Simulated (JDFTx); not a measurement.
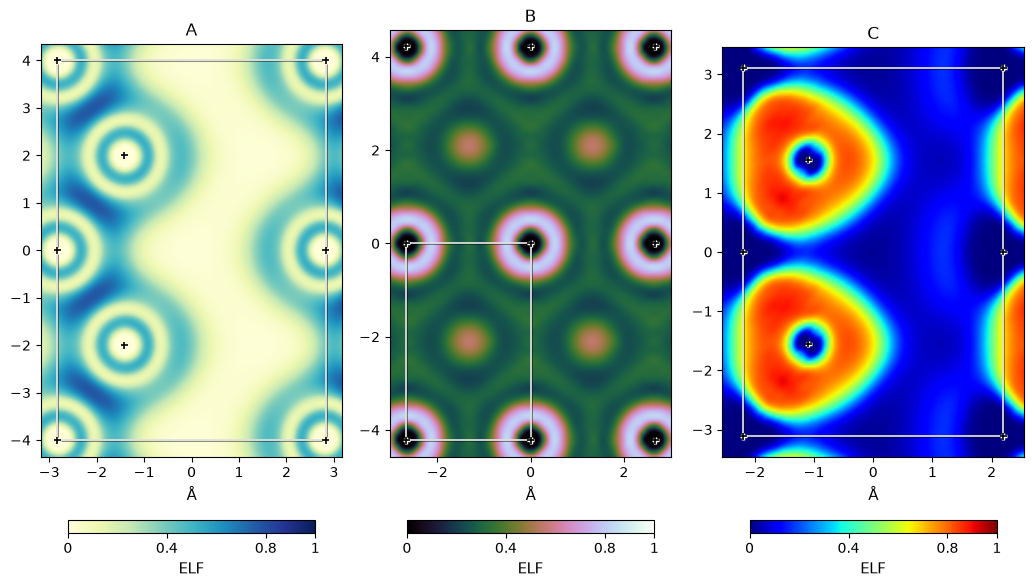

The ELF of 3 systems, each on a plane through atoms (crosses mark nuclei in the plane).

The calculation used JDFTx 1.7.0 (patched build), Kohn-Sham DFT of a periodic cell, PBEsol, PseudoDojo-SR-PBEsol-0.4.1-standard.

System 1: Ru, the (010) plane of the conventional cell. Space group P6₃/mmc; computed pressure about 9 GPa in this cell.

```
Ru
1.0
     2.66923    0.00000    0.00000
    -1.33462    2.31162    0.00000
     0.00000    0.00000    4.22403
Ru
2
Direct
  0.66667 0.33333 0.75000
  0.33333 0.66667 0.25000
```

System 2: AlN, the (110) plane of the conventional cell. Space group F-43m; a cell that goes back to a database of computed crystals (as listed there, or changed since), not necessarily the ambient phase; computed pressure about −3 GPa in this cell.

```
Al N
1.0
     4.39692    0.00000    0.00000
     0.00000    0.00000   -4.39692
     0.00000    4.39692    0.00000
Al N
4 4
Direct
  0.50000 0.50000 0.00000
  0.00000 0.50000 0.50000
  0.00000 0.00000 0.00000
  0.50000 0.00000 0.50000
  0.25000 0.75000 0.25000
  0.75000 0.75000 0.75000
  0.75000 0.25000 0.25000
  0.25000 0.25000 0.75000
```

System 3: Ge, the (101) plane of the conventional cell. Space group Fd-3m.

```yaml
crystal:
  lattice:
    - [5.65782, 0.00000, 0.00000]
    - [0.00000, 5.65782, 0.00000]
    - [0.00000, 0.00000, 5.65782]
  atoms:
    - { symbol: Ge, position: [0.25000, 0.25000, 0.25000] }
    - { symbol: Ge, position: [0.75000, 0.75000, 0.25000] }
    - { symbol: Ge, position: [0.75000, 0.25000, 0.75000] }
    - { symbol: Ge, position: [0.25000, 0.75000, 0.75000] }
    - { symbol: Ge, position: [0.00000, 0.00000, 0.00000] }
    - { symbol: Ge, position: [0.50000, 0.50000, 0.00000] }
    - { symbol: Ge, position: [0.50000, 0.00000, 0.50000] }
    - { symbol: Ge, position: [0.00000, 0.50000, 0.50000] }
```

Question: Which map belongs to which system?

Answer: Panel A is system 3, Ge: the plane holds Ge. Ge–Ge (2.45 Å): the ELF peaks at about 0.75 between the atoms (a covalent bond). Panel B is system 1, Ru: the plane holds Ru. Ru–Ru (2.67 Å): the ELF is about 0.30 at the midpoint. Panel C is system 2, AlN: the plane holds Al and N. Al–N (1.90 Å): the ELF peaks at about 0.90 between the atoms, as expected for a shared but strongly polarised pair.

Run times: 3 timed runs behind this (PBEsol equation of state; inputs of 2 atoms) took 31 to 86 s of wall time each, on one thread of various AMD EPYC and Intel Xeon processors. Launch command of the longest: `jdftx -c 1 -i Ru.in -o Ru.out`. The hosts were shared with other jobs.
